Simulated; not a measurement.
**ScAl$_{3}$: phonon calculation**

- system: ScAl$_{3}$ (4 atoms in the cell)
- method: DFT PBEsol, scalar-relativistic, plane waves, PAW, no spin polarisation

The structure derives from a Materials Project entry. It belongs to a series of runs on one base structure; here: zone-centre phonons at 22 GPa. Figures and captions count atoms from 1; the log counts them from 0 in places.

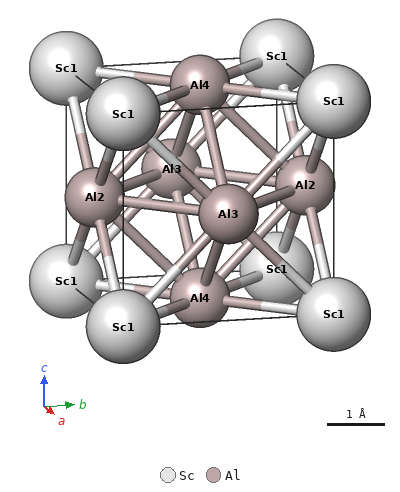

The structure as given in the input (ball-and-stick view of the cell of the calculation, seen slightly off an axis; atoms are numbered from 1 in the order of the input). Near neighbours in the crystal (not all of them lie inside the picture): Sc has 12 Al at 2.72 Å; Al has 8 Al at 2.72 Å and 4 Sc at 2.72 Å.

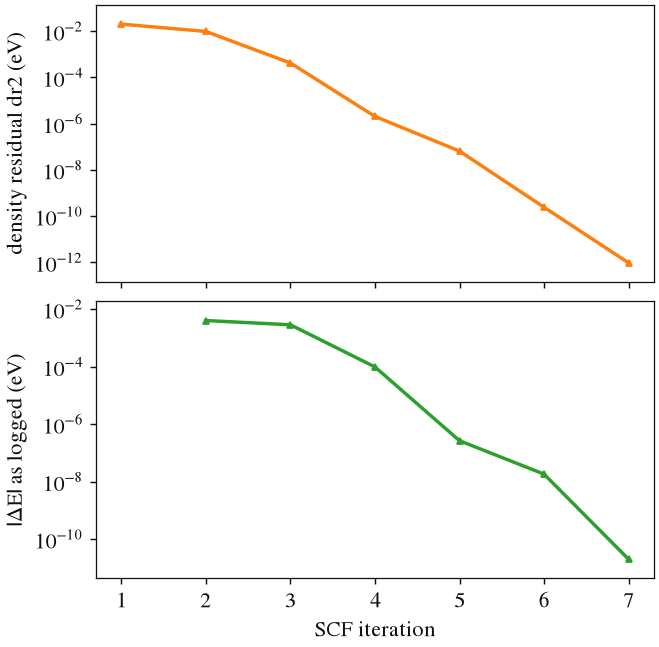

Convergence of the self-consistent field: density residual dr2 and size of the energy change against the SCF iteration. The residual falls at every step.

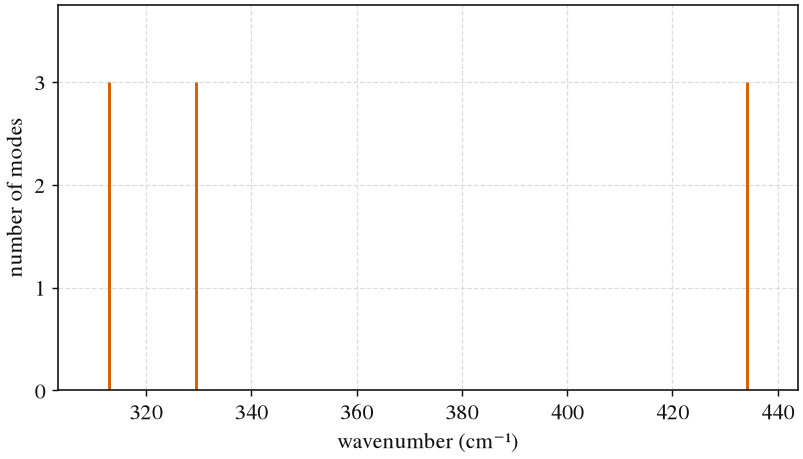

Optical phonons at the zone centre (no LO–TO term); neighbouring modes closer than 3 cm⁻¹ are counted in one stick. 9 modes from 313 to 434 cm⁻¹, none imaginary.

The input that produced these results follows, with the program's output.

The input
```yaml
crystal:
  lattice:
    - [3.847278898, 0.0, 0.0]
    - [0.0, 3.847278898, 0.0]
    - [0.0, 0.0, 3.847278898]
  atoms:
    - { symbol: Sc, position: [0.0, 0.0, 0.0] }
    - { symbol: Al, position: [0.5, 0.0, 0.5] }
    - { symbol: Al, position: [0.0, 0.5, 0.5] }
    - { symbol: Al, position: [0.5, 0.5, 0.0] }
basis:
  ecutwfc: 420
kpoints:
  mp_grid: { grid: [12, 12, 12] }
hamiltonian:
  xc: pbesol
scf:
  occupations: { method: fermi_dirac, width: 0.15 }
output:
  eigenvalues: true
phonons:
  method: dfpt
  eigenvectors: true
```

Launch command:
```bash
dft run input.yaml --threads 1 --pin off --max-ram 3072MiB --backend cpu --events-out ev --progress --plain --runs-dir out
```

Output
```
band count auto-derived: 15 (N_el = 20.0; filled up to band 10; 14 by the electrons, moments and atoms)
zone centre: on kpoints.mp_grid the ground state, and the responses unless they are solved on pairs of k-points, stand on 343 of the mesh's 1728 k-points, reduced under 8 symmetry operations, with k and −k counted as one. Each operation leaves every solved displacement unchanged or reverses it
Engine: dft, x86_64-unknown-linux-gnu
Pseudopotentials: kind: paw
Pseudopotential: Sc, paw, valence charge 11, recommended cutoff 420 eV (normal), Sc.paw
Pseudopotential: Al, paw, valence charge 3, recommended cutoff 420 eV (normal), Al.paw
Functional definition: PBEsol
  exchange = pbesol_x
  correlation = pbesol_c
Crystal: 4 atoms, lattice volume = 56.946 Å³
Basis set: ecut = 420 eV, 1141 PW (Γ), exchange–correlation on 54×54×54 points (8 copies of the dense FFT grid, shifted against one another)
Bands: 15, of which v1, the nominal top of the filled ones, is band 10 counted from 1 (9 counted from 0)
Symmetry: 48 space group operations
k-points: 343 of 1728 (irreducible under 8 space group operations)
Non-local potential: Sc, projectors of the file, l = 0: 3, l = 1: 2, l = 2: 3, l = 3: 1
Non-local potential: Al, projectors of the file, l = 0: 2, l = 1: 2, l = 2: 1
PAW form: soft (Blöchl's): semilocal exchange-correlation on the pseudo side does not see the compensation charge
PAW frozen core: Sc, regenerated for the run's functional, and the local potential with it (the file was generated under x = pbe(κ = 0.804, μ = 0.2195149727645171), c = pbe(β = 0.06672455060314922))
PAW frozen core: Al, regenerated for the run's functional, and the local potential with it (the file was generated under x = pbe(κ = 0.804, μ = 0.2195149727645171), c = pbe(β = 0.06672455060314922))
PAW one-centre angular grid: Sc, 590 points (default); XC on 64 Gauss nodes
PAW one-centre angular grid: Al, 110 points (default); XC on 64 Gauss nodes
Initial density: superposition of atomic densities (neutral atoms: chi_scale 0, normalization atom), corrected by the library's trained network
Initial wavefunctions: pseudopotential atomic-orbital guess
Functional: x = pbesol(κ = 0.804, μ = 0.12345679012345678), c = pbesol(β = 0.046)
SCF iter   1: F=—  HF=-3686.326985 eV  |F-HF|=—  |Δ(HF+E_count)|=         —  Δρ=3.94e-3  dr2=2.03e-2  ethr=1.77e-3  ⟨swp⟩=5.6  Hψ=30253  notcnv=0
preconditioner: auto → none  [metal: Δε(μ)=0.046 eV  Ē_g=6.639 eV  σ=0.150 eV  W_gap=0.08  n_scr=6 (ndim 8)  ℏωp=17.0 eV  f_vac=0.000  D(μ)=1.08/eV (n_scr^D=6)  sad-step TF]
SCF iter   2: F=—  HF=-3686.322967 eV  |F-HF|=—  |Δ(HF+E_count)|=   4.02e-3  Δρ=2.45e-3  dr2=9.80e-3  ethr=1.02e-4  ⟨swp⟩=1.0  Hψ=7889  notcnv=0
SCF iter   3: F=—  HF=-3686.320106 eV  |F-HF|=—  |Δ(HF+E_count)|=   2.86e-3  Δρ=6.66e-4  dr2=4.23e-4  ethr=4.90e-5  ⟨swp⟩=2.0  Hψ=7077  notcnv=0
SCF iter   4: F=—  HF=-3686.320009 eV  |F-HF|=—  |Δ(HF+E_count)|=   9.78e-5  Δρ=8.52e-5  dr2=2.07e-6  ethr=2.12e-6  ⟨swp⟩=2.5  Hψ=7820  notcnv=0
SCF iter   5: F=—  HF=-3686.320009 eV  |F-HF|=—  |Δ(HF+E_count)|=   2.66e-7  Δρ=7.62e-6  dr2=6.55e-8  ethr=1.04e-8  ⟨swp⟩=2.2  Hψ=8153  notcnv=0
SCF iter   6: F=—  HF=-3686.320009 eV  |F-HF|=—  |Δ(HF+E_count)|=   1.83e-8  Δρ=8.18e-7  dr2=2.44e-10  ethr=3.27e-10  ⟨swp⟩=2.0  Hψ=6966  notcnv=0
SCF iter   7: F=-3686.320009 eV  HF=-3686.320009 eV  |F-HF|=9.09e-13  |Δ(HF+E_count)|=  2.00e-11  Δρ=4.49e-8  dr2=9.60e-13  ethr=1.00e-12  ⟨swp⟩=5.0  Hψ=19585  notcnv=0
SCF 1 converged in 7 iterations: F = -3686.320009 eV  dr2 = 9.60e-13
  greatest PAW one-centre occupation: 0.998 electrons in one spin orbital (limit 2), on the Sc atom at site 0 (counted from 0), in its partial waves of l = 0
DFPT response loops at Γ: preconditioner auto → Kerker (q_TF=auto, 2.292 Å⁻¹) (partly filled bands, converged f_vac=0.000); β = 1.00, the filter's whole step (`scf.mixing.beta` (0.50) is not read by the response loops under this deck's `scf.mixing.preconditioner`; to damp them name `kerker` or `kerker_dos`, under which they read `scf.mixing.beta`, and type it under 1.00, their step now; both keys bind the ground state too); Broyden in place of MSR1
SCF converged after 7 iterations
Free energy (F): -3686.320009 eV
Harris-Foulkes:  -3686.320009 eV  (|F-HF|=9.09e-13)
Internal energy: -3686.238123 eV  (E = F + TS)
E sigma→0 (E₀):  -3686.279066 eV
Entropy (-TS):   -0.081886 eV (-20.471 meV/atom)
Fermi energy:    11.296926 eV
--- Per-component energies (eV) ---
  E_band       = -82.170254
  E_kinetic    = 346.619321
  E_local      = -935.927778  (includes V_loc(G=0)·N_el)
  E_nonlocal   = 119.637213
  E_hartree    = 371.504571
  E_xc         = -228.453407
  E_vxc        = -225.009361  (∫ρ·V_xc dr)
  E_paw        = -2299.249505  (= ΣΔE_a)
  E_vpaw       = -130.498766  (= ΣTr[D̂ρ^β])
  E_aug_tail   = 0.000001  (compensation charges beyond the density's cutoff)
  E_ewald      = -1060.554983
  E_core_change = 0.186442  (= ΣΔE_core)
  E_smearing   = -0.081886  (= −TS)
  E_closure    = 0.000000  (closes the sum)
  Σ components = -3686.320009   (vs F -3686.320009, Δ=0.00e0)
--- Band table (eV; the first three rows and the last of 343) ---
  k-point 0: bands = ["-36.8261", "-15.7097", "-15.7097", "-15.7097", "0.3362", "8.4093", "8.4093", "9.4650", "9.4650", "9.4650", "12.4949", "12.6687", "12.6687", "12.6687", "17.5399"]
  k-point 1: bands = ["-36.8259", "-15.7149", "-15.7093", "-15.7093", "0.4106", "7.8552", "8.4590", "9.4576", "9.4576", "9.7954", "12.6432", "12.6432", "12.6960", "12.8273", "16.6927"]
  k-point 2: bands = ["-36.8252", "-15.7291", "-15.7082", "-15.7082", "0.6317", "6.8708", "8.6032", "9.4350", "9.4350", "10.2922", "12.5914", "12.5914", "12.7731", "13.5894", "15.7289"]
  k-point 342: bands = ["-36.8159", "-15.7636", "-15.7636", "-15.7636", "6.1655", "6.1987", "6.1987", "6.1987", "8.2456", "8.2456", "8.2456", "12.7353", "14.3972", "14.3972", "16.3162"]
--- Phonons (Γ-DFPT): 3 representative perturbations + reference, on 343 of 1728 k-points (Σ response iterations 9) ---
  k mesh reduced under 8 symmetry operations, with k and −k counted as one. Each operation leaves every solved displacement unchanged or reverses it
  ASR residual: 1.022e-3 → 0.000e0 eV/Å²; symmetrization residual: 2.766e-6 eV/Å²
  ASR residual per site (eV/Å²): 1.02e-3 5.46e-5 5.46e-5 5.46e-5
  Γ frequencies (cm⁻¹): 0.00 0.00 0.00 312.96 312.96 312.96 329.55 329.55 329.55 434.09 434.09 434.09
  non-analytic LO–TO correction: not included (Born effective charges unavailable; polar crystals: no LO–TO splitting at Γ)
```

Summary

- outcome: converged
- space group (tolerance 0.01 Å): Pm-3m (221)
- electrons treated: 20
- free energy: −3686.3200 eV
- Fermi energy: 11.297 eV
- gap on the k-point mesh: none (metallic)
- hardware: 1 thread of Intel Xeon @ 2.50GHz (Skylake/Cascade Lake), 64 GiB of memory available, shared host
- wall time: 1.8 min
- peak memory: 1.3 GiB

Remarks

Results are sensitive to the k-point mesh.
